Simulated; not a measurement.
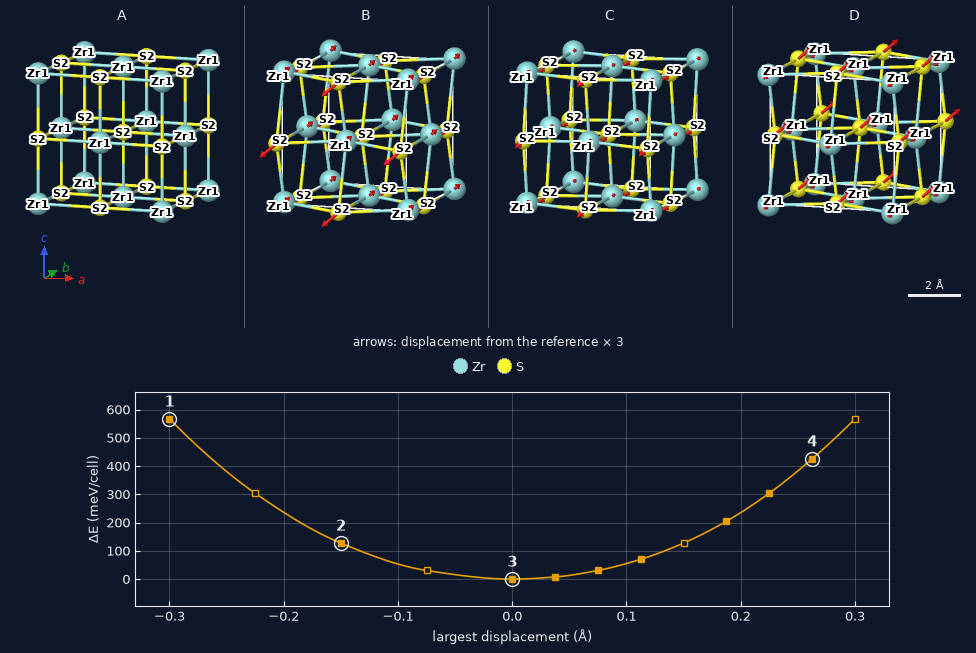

Crystalline ZrS (Fm-3m): a normal mode at the zone centre (one arbitrary combination within a set of 3 degenerate modes) is frozen in with the cell fixed, the amplitude being the largest displacement of an atom. The frames are shuffled; the numbered points of the plot belong to them. Hollow markers are points alike by symmetry, not computed again. The picture is a ball-and-stick view of the conventional cell (4 times the calculation's cell), seen slightly off an axis. Red arrows: displacements from the reference. Lengths and directions refer to the drawn axes.

Method: DFT PBEsol, scalar-relativistic, plane waves, PAW. Set-up: plane-wave cutoff 420 eV; k-point mesh 20 × 20 × 20; occupations gaussian; smearing width 0.15 eV; no spin polarisation. Energies (free energies at the smearing named) are counted from the relaxed crystal.

Question: Which frame belongs to which numbered point?

Answer: Point 1 is frame B (the amplitude −0.30 Å, 567 meV/cell); 2 is frame C (the amplitude −0.15 Å, 128 meV/cell); 3 is frame A (the amplitude 0.00 Å, 0 meV/cell); 4 is frame D (the amplitude 0.2625 Å, 426 meV/cell). The harmonic wavenumber of the mode is 260 cm⁻¹, a stable vibration. The lowest computed point lies at the amplitude 0.00 Å (0 meV/cell). The well is symmetric. At the highest point the shortest interatomic distance is 2.37 Å, against 2.58 Å in the reference.

Wall times, where recorded: PBEsol single point (9 runs, 2 atoms), 5.3 to 27 s each on 1 to 2 threads; PBEsol phonon run, 37 s on 2 threads. They ran on Intel Xeon 6975P-C (Granite Rapids) or Intel Xeon at 2.7 GHz. Each time covers all that its run computed. The hosts were shared, so the times are rough. The program was a development build.
